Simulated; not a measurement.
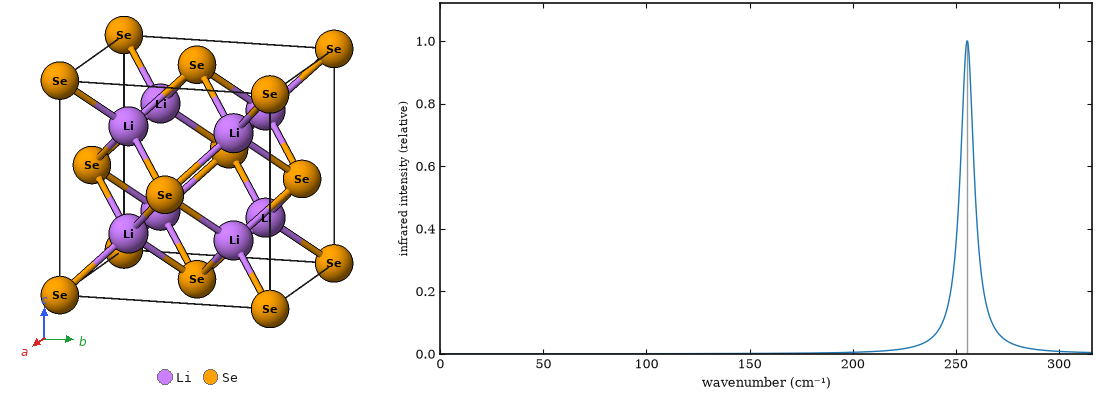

The plot gives the computed infrared spectrum of the zone-centre phonons for Li₂Se, space group Fm-3m (No. 225). Lines are broadened by Lorentzians of 8 cm⁻¹ full width; the spectrum is scaled to its strongest line. These are zero-field (TO) frequencies; inactive modes don't show. The conventional cell is drawn beside the plot.

Structure:
```
CELL_PARAMETERS angstrom
0.00000 3.03473 3.03473
3.03473 0.00000 3.03473
3.03473 3.03473 0.00000
ATOMIC_POSITIONS crystal
Li 0.25000 0.25000 0.25000
Li 0.75000 0.75000 0.75000
Se 0.00000 0.00000 0.00000
```

How it was computed, with an electronic-structure code: infrared-active and silent optical phonons at the zone centre of an insulator with atoms at rest in the given cell, intensity summed over the level, zero macroscopic field, imaginary frequencies are negative; PAW. Level: PBE, no spin polarisation.

wave cutoff 420 eV; k mesh 8×8×8; occupations fixed; pressure −1 GPa.

Question: Which are the strongest infrared lines?

Answer: The strongest infrared line is at 255.5 cm⁻¹, the only infrared-active level.

The PBE phonon run behind this took 1.8 min of wall time on one thread (processor not recorded). The command was `dft run input.yaml --threads 1 --pin off --max-ram 1228MiB --backend cpu --events-out ev --progress --plain --runs-dir out`. The program was a development build.
